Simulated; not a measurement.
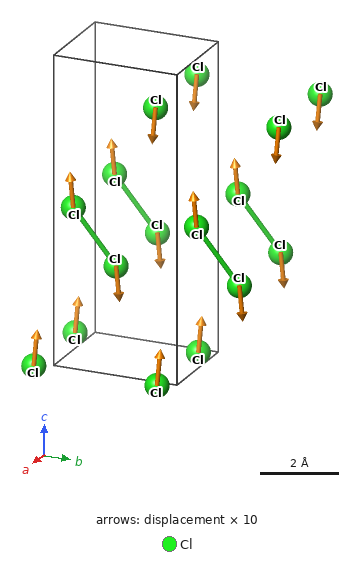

This is a relaxation of crystalline Cl (set up in Cmce). The starting structure is drawn; orange arrows show the displacements (the part carried along by the change of the cell is left out), 10 times their true length.

A ball-and-stick model of the cell of the calculation, repeated 2 × 2 × 1 with one cell outlined, seen slightly off an axis.

The run lets cell and atoms move.

Level of theory: Kohn-Sham DFT of a periodic cell, PBEsol with D3(BJ), built-in PAW.

The input:
```yaml
crystal:
  lattice:
    - [3.145, -2.25, 0.0]
    - [3.145, 2.25, 0.0]
    - [0.0, 0.0, 8.21]
  atoms:
    - { symbol: Cl, position: [0.37, 0.63, 0.4] }
    - { symbol: Cl, position: [0.13, 0.87, 0.9] }
    - { symbol: Cl, position: [0.63, 0.37, 0.6] }
    - { symbol: Cl, position: [0.87, 0.13, 0.1] }
hamiltonian:
  xc: pbesol
  pseudopotentials: { kind: paw }
  dispersion: d3bj
kpoints:
  mp_grid: { grid: [7, 7, 4] }
scf:
  occupations: { method: fermi_dirac, width: 0.05 }
output:
  forces: true
  stress: true
  eigenvalues: true
  write_density: true
  write_potential: true
  elf: true
  volumetric_format: npy
relax:
  f_tol: 0.01
  max_steps: 40
  cell: { stress_tol: 0.05 }
```

Command:
```bash
dft run input.yaml --threads 2 --pin off --max-ram 5632MiB --backend cpu --events-out ev --progress --plain --runs-dir out
```

### What did the optimiser do to the structure, and how much energy did it gain?

After 8 accepted moves (10 points after the start) the energy has fallen by 45.6 meV per atom. The largest force component goes from 0.17 to 0.0022 eV/Å. The pressure goes from −1.52 to 0.01 GPa. The line search rejected the trial step at point 2 of the run, counted from 0. At 1 point the geometry stayed and the basis and grid were re-selected for the new cell (energy shift of 0.1 meV per atom at most each time). The largest moves relative to the cell, 0.097 Å, are those of Cl atoms. Cell: a = b 3.867 → 3.699 Å (−4.3 %), c 8.210 → 7.878 Å (−4.0 %), γ 71.2° → 62.0°. Volume −18.1 %. Near-neighbour distances that change, for instance: Cl–Cl 2.016 → 2.037 Å. The space group stays Cmce (No. 64). The run took 29 s on 2 threads of Intel(R) Xeon(R) Platinum 8259CL CPU @ 2.50GHz (Skylake/Cascade Lake) (shared host), peak memory 0.48 GiB.
